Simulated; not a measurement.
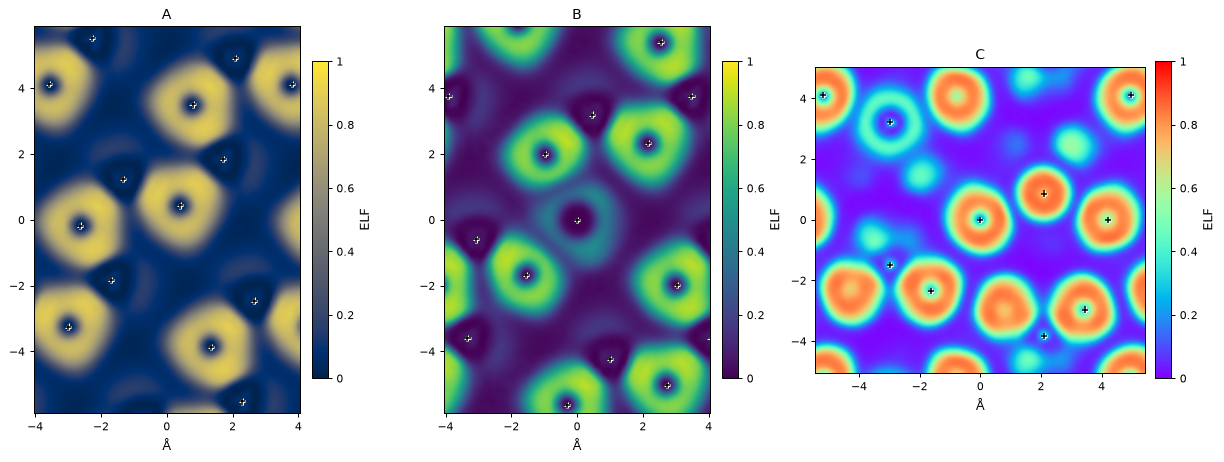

The electron localisation function of 3 systems, each on a plane through atoms (crosses mark nuclei in the plane).

The calculation used DFT PBE, scalar-relativistic, plane waves, PAW.

System 1: Al₁₇PbN₁₈ (cell with a defect), the (11̄0) plane of the calculation cell. Spin-polarised.

```
Pb Al N
1.0
     4.69531   -2.71084   -5.01802
    -4.69531   -2.71084   -5.01802
     0.00000    5.42167   -5.01802
Pb Al N
1 17 18
Direct
  0.27351 0.27351 0.94017
  0.94060 0.28016 0.28012
  0.61345 0.94060 0.94682
  0.61345 0.28016 0.60727
  0.28016 0.94060 0.28012
  0.94060 0.61345 0.94682
  0.94764 0.94764 0.61431
  0.61344 0.61344 0.28011
  0.28016 0.61345 0.60727
  0.87723 0.21921 0.88587
  0.56295 0.22365 0.22962
  0.21921 0.87723 0.88587
  0.21921 0.21921 0.54389
  0.89061 0.89061 0.22314
  0.56295 0.56295 0.89032
  0.55648 0.89061 0.55728
  0.22365 0.56295 0.22962
  0.89061 0.55648 0.55728
  0.12132 0.12132 0.78798
  0.82165 0.15303 0.14898
  0.48232 0.82165 0.81970
  0.48232 0.15303 0.48831
  0.15303 0.82165 0.14898
  0.82165 0.48232 0.81970
  0.81848 0.81848 0.48515
  0.48490 0.48490 0.15157
  0.15303 0.48232 0.48831
  0.07288 0.45410 0.12077
  0.76289 0.42900 0.42955
  0.45410 0.07288 0.12077
  0.45410 0.45410 0.73955
  0.09371 0.09371 0.41879
  0.76289 0.76289 0.09566
  0.75212 0.09371 0.76037
  0.42900 0.76289 0.42955
  0.09371 0.75212 0.76037
```

System 2: Hf₅Si₆BiO₂₄ (cell with a defect), the (110) plane of the calculation cell. Spin-polarised.

```yaml
crystal:
  lattice:
    - [-6.64491, 0.00000, 0.00000]
    - [0.00000, -6.64491, 0.00000]
    - [3.32245, 3.32245, 9.02242]
  atoms:
    - { symbol: Bi, position: [0.66667, 0.66667, 0.33333] }
    - { symbol: Hf, position: [0.00064, 0.00064, 0.00128] }
    - { symbol: Hf, position: [0.33269, 0.33269, 0.66538] }
    - { symbol: Hf, position: [0.75238, 0.25238, 0.50477] }
    - { symbol: Hf, position: [0.08095, 0.58095, 0.16190] }
    - { symbol: Hf, position: [0.41667, 0.91667, 0.83333] }
    - { symbol: Si, position: [0.25113, 0.75113, 0.50226] }
    - { symbol: Si, position: [0.58220, 0.08220, 0.16441] }
    - { symbol: Si, position: [0.91667, 0.41667, 0.83333] }
    - { symbol: Si, position: [0.83625, 0.83625, 0.67250] }
    - { symbol: Si, position: [0.16667, 0.16667, 0.33333] }
    - { symbol: Si, position: [0.49708, 0.49708, 0.99417] }
    - { symbol: O, position: [0.10592, 0.28955, 0.21185] }
    - { symbol: O, position: [0.43789, 0.62331, 0.87578] }
    - { symbol: O, position: [0.77914, 0.96950, 0.55828] }
    - { symbol: O, position: [0.01331, 0.68718, 0.37435] }
    - { symbol: O, position: [0.33895, 0.02300, 0.04600] }
    - { symbol: O, position: [0.67148, 0.35717, 0.71434] }
    - { symbol: O, position: [0.36104, 0.68718, 0.37435] }
    - { symbol: O, position: [0.70705, 0.02300, 0.04600] }
    - { symbol: O, position: [0.04286, 0.35717, 0.71434] }
    - { symbol: O, position: [0.77914, 0.58878, 0.55828] }
    - { symbol: O, position: [0.10592, 0.92230, 0.21185] }
    - { symbol: O, position: [0.43789, 0.25247, 0.87578] }
    - { symbol: O, position: [0.41103, 0.22741, 0.45482] }
    - { symbol: O, position: [0.74455, 0.55419, 0.10839] }
    - { symbol: O, position: [0.08087, 0.89544, 0.79089] }
    - { symbol: O, position: [0.31033, 0.62628, 0.62067] }
    - { symbol: O, position: [0.64616, 0.97229, 0.29231] }
    - { symbol: O, position: [0.97616, 0.29047, 0.95232] }
    - { symbol: O, position: [0.31033, 0.99438, 0.62067] }
    - { symbol: O, position: [0.64616, 0.32002, 0.29231] }
    - { symbol: O, position: [0.97616, 0.66185, 0.95232] }
    - { symbol: O, position: [0.71002, 0.89544, 0.79089] }
    - { symbol: O, position: [0.04379, 0.22741, 0.45482] }
    - { symbol: O, position: [0.36384, 0.55419, 0.10839] }
```

System 3: AlN, the (11̄0) plane of the calculation cell. Space group P6₃mc; a cell that goes back to a database of computed crystals (as listed there, or changed since), not necessarily the ambient phase.

```
Al N
1.0
     4.69531   -2.71084   -5.01802
    -4.69531   -2.71084   -5.01802
     0.00000    5.42167   -5.01802
Al N
18 18
Direct
  0.27803 0.27803 0.94470
  0.94470 0.27803 0.27803
  0.61137 0.94470 0.94470
  0.61137 0.27803 0.61137
  0.27803 0.94470 0.27803
  0.94470 0.61137 0.94470
  0.94470 0.94470 0.61137
  0.61137 0.61137 0.27803
  0.27803 0.61137 0.61137
  0.88914 0.22248 0.88914
  0.55581 0.22248 0.22248
  0.22248 0.88914 0.88914
  0.22248 0.22248 0.55581
  0.88914 0.88914 0.22248
  0.55581 0.55581 0.88914
  0.55581 0.88914 0.55581
  0.22248 0.55581 0.22248
  0.88914 0.55581 0.55581
  0.15086 0.15086 0.81752
  0.81752 0.15086 0.15086
  0.48419 0.81752 0.81752
  0.48419 0.15086 0.48419
  0.15086 0.81752 0.15086
  0.81752 0.48419 0.81752
  0.81752 0.81752 0.48419
  0.48419 0.48419 0.15086
  0.15086 0.48419 0.48419
  0.09530 0.42863 0.09530
  0.76197 0.42863 0.42863
  0.42863 0.09530 0.09530
  0.42863 0.42863 0.76197
  0.09530 0.09530 0.42863
  0.76197 0.76197 0.09530
  0.76197 0.09530 0.76197
  0.42863 0.76197 0.42863
  0.09530 0.76197 0.76197
```

> Match each panel to its system.

Panel A is system 3, AlN: the plane holds Al and N. Al–N (1.90 Å): the ELF peaks at about 0.90 between the atoms: a shared but strongly polarised pair. Panel B is system 1, Al₁₇PbN₁₈: the plane holds Pb, Al and N. Al–N (1.87 Å): the ELF peaks at about 0.90 between the atoms: a shared but strongly polarised pair. Panel C is system 2, Hf₅Si₆BiO₂₄: the plane holds Bi, Hf, Si and O. Si–O (1.64 Å): the ELF peaks at about 0.85 between the atoms.

Wall time of the runs with 36 atoms in the input: PBE single point, 2.3 s; PBE relaxation (2 runs), 43 to 59 s each. They ran on 8 threads of Arm Neoverse V1. Launch command: `dft run input.yaml --threads 8 --pin off --max-ram 16384MiB --backend cpu --events-out ev --progress --plain --runs-dir out`. This isn't a like-for-like benchmark. The hosts were shared, and the program was a development build.
